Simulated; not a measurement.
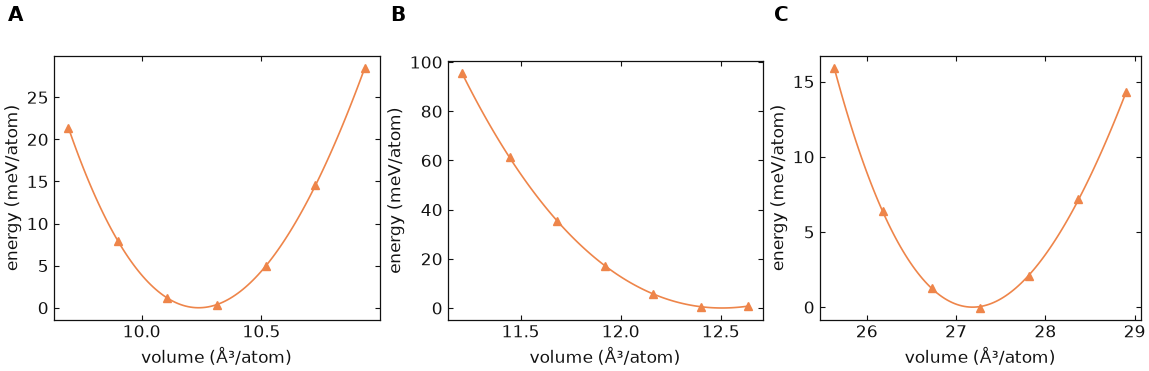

Each panel shows the energy against volume for one of these solids: SiC, P6_3mc (No. 186); SnO₂, P4_2/mnm (No. 136); SnSe, Fm-3m (No. 225).

Computed with an electronic-structure code: plane-wave DFT, no spin polarisation; energies at scaled volumes of the given cell, shape and fractions fixed, counted from the fit's minimum, third-order Birch-Murnaghan fit. Level: BLYP with D3(BJ).

> Which panel belongs to which solid?

A is SiC (energy from 0.36 meV/atom to 28.48 meV/atom, V0 10.24 Å³/atom, B0 217 GPa); B is SnO₂ (energy from 0.55 meV/atom to 95.61 meV/atom, V0 12.51 Å³/atom, B0 183 GPa); C is SnSe (energy from −0.04 meV/atom to 15.89 meV/atom, V0 27.18 Å³/atom, B0 49.5 GPa).

For SiC, limits of the calculation: the functional was run on potentials made for another functional; the atomic fractions, and in a volume scan the shape, are frozen while scaling, which makes layered, chain and framework solids too stiff.

For SnO₂, limits of the calculation: the functional was run on potentials made for another functional; the atomic fractions, and in a volume scan the shape, are frozen while scaling, which makes layered, chain and framework solids too stiff.

For SnSe, limits of the calculation: the functional was run on potentials made for another functional.

Timing: 3 timed runs behind this (BLYP+D3(BJ) equation of state; inputs of 2 to 8 atoms) took 12 to 26 s of wall time each, on 2 threads of various Arm Neoverse and Intel Xeon processors. The hosts were shared, so the times are rough. The program was a development build.
